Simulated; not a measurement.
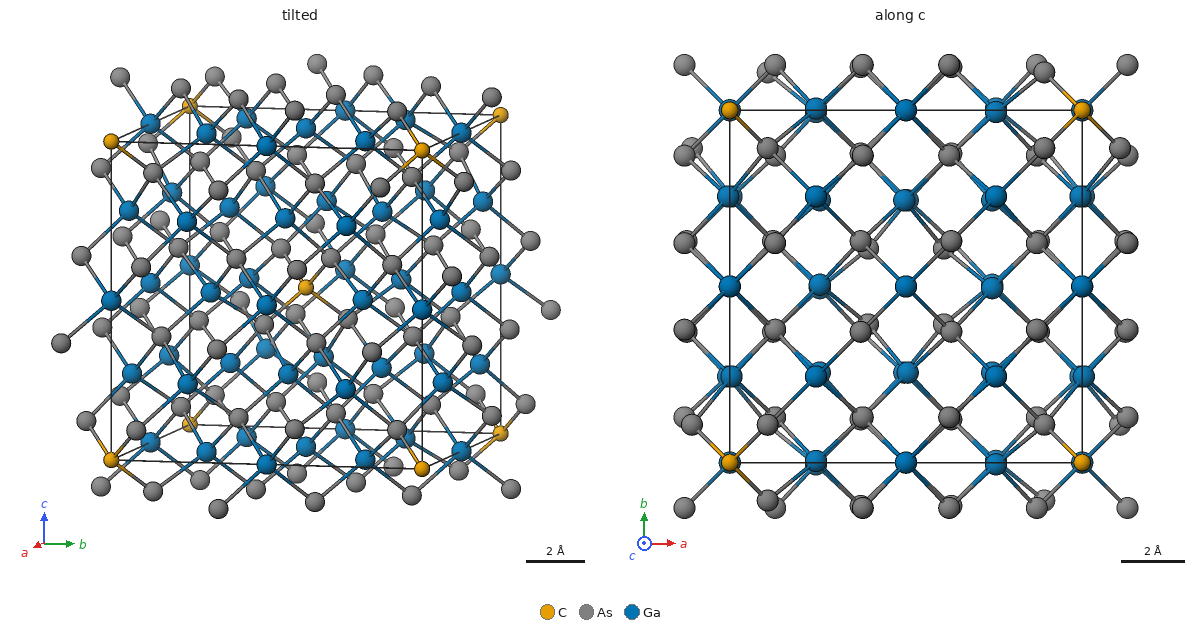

Ball-and-stick drawing of the structure, looking slightly off an axis and along the c axis. The frame is the drawn cell (a repeat of the simulation cell); atoms at its boundary are shown with their periodic copies. A few atoms beyond the faces are included.

Unit-cell dimensions: a = 11.21 Å, b = 11.21 Å, c = 11.21 Å, α = 90.00°, β = 90.00°, γ = 90.00°.

Bonds shown: As–C up to 2.26 Å, As–Ga up to 3.04 Å (cut-off distances).

The composition is Ga₁₅As₁₆C.

**Give the coordination environment of C.**

Four As in a tetrahedral arrangement at about 2.1 Å.

**What surrounds each Ga atom?**

Each Ga has four As in a tetrahedral arrangement at about 2.4 to 2.5 Å.

**What kind of network do the bonds form?**

The bonds build a three-dimensional framework.

The structure comes from a structure listed in the Materials Project, repeated into a supercell with a point defect put in. The atoms were relaxed in a fixed cell with DFT LDA, scalar-relativistic, plane waves, PAW.

Timing: the LDA relaxation behind this (32 atoms in its input) took 7.2 min of wall time on 4 threads of Intel Xeon at 2.7 GHz, with a peak memory of 4.5 GiB. Command: `dft run input.yaml --threads 4 --pin off --max-ram 8192MiB --backend cpu --events-out ev --progress --plain --runs-dir out`. The host was shared, and the program was a development build.
